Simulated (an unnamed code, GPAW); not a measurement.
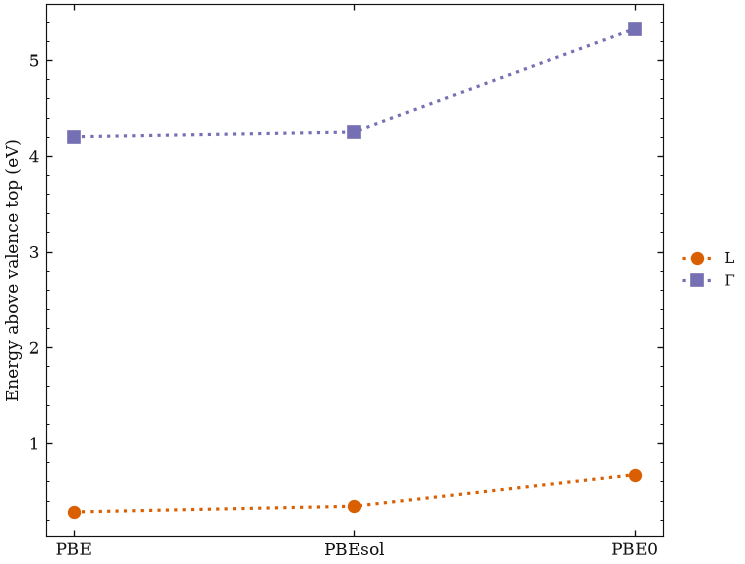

Lowest conduction level at each named k point, counted from the valence-band top at L, by several methods on one cell of rocksalt GeSe, space group Fm-3m (No. 225), 2 atoms in the primitive cell; cubic a = 5.541 Å. All runs are without spin-orbit coupling and carry no moments. The cell is at 4 GPa in PBE.

```
method  program  L (eV)  Γ (eV)
   PBE  unnamed    0.28    4.20
PBEsol  unnamed    0.34    4.25
  PBE0  unnamed    0.67    5.33
```

Q: Estimate the G0W0@PBE values. It was run as: PBE, GPAW PAW data sets (gpaw-data 1.2.1), 4×4×4 k mesh, 500 eV cutoff, Fermi-Dirac smearing of 0.001 eV (GPAW 26.7.0), G0W0 with response cutoff 102.8 eV, frequency model plasmon pole and response bands 100, extrapolated in the response cutoff.

A: It starts from PBE, whose row gives 0.28 eV at L in another program. G0W0@PBE gives 0.35 eV at L and 4.32 eV at Γ, which is +0.07 eV from PBE at L.

Q: How do the methods rank at L?

A: From low to high: PBE 0.28, PBEsol 0.34, G0W0@PBE 0.35, PBE0 0.67 eV. Too close to rank are PBEsol against G0W0@PBE (different programs, potentials, meshes and cutoffs).

Q: Do the methods agree on which of these conduction levels is lowest?

A: Yes: all put it at L.

Settings. PBE: unnamed-code PAW, 8×8×8 k mesh, 420 eV cutoff, Fermi-Dirac smearing of 0.05 eV (unnamed code). PBEsol: unnamed-code PAW, 8×8×8 k mesh, 420 eV cutoff, Fermi-Dirac smearing of 0.05 eV (unnamed code). PBE0: unnamed-code PAW, 4×4×4 k mesh, 420 eV cutoff, Fermi-Dirac smearing of 0.05 eV (unnamed code).

These are four of the 6 methods that were run on this cell. The runs come from different programs and meshes, which adds differences of its own. Spin-orbit coupling is left out, which matters for Se and Ge. The usual form of GeSe is layered orthorhombic. LDA, GGA and most meta-GGA functionals understate gaps. PBEsol and PBE0: the PAW data sets were made with another functional. G0W0@PBE: the k mesh is coarse, so the values aren't converged. G0W0@PBE: the quasiparticle gap is taken among the few k points that were corrected. G0W0@PBE: the long-wavelength limit can be off by a per cent or two. PBE0: the k mesh is coarse, so the values aren't converged, least of all with exact exchange.

Wall-clock times with 2 atoms in the input: PBEsol single point in the unnamed code, 1 s on 2 threads; PBE single point in the unnamed code, 1.1 s on one thread; PBE0 single point in the unnamed code, 14 s on 2 threads. They ran on various AMD EPYC, Arm Neoverse and Intel Xeon processors. The hosts were shared with other jobs. The unnamed code was a development build.
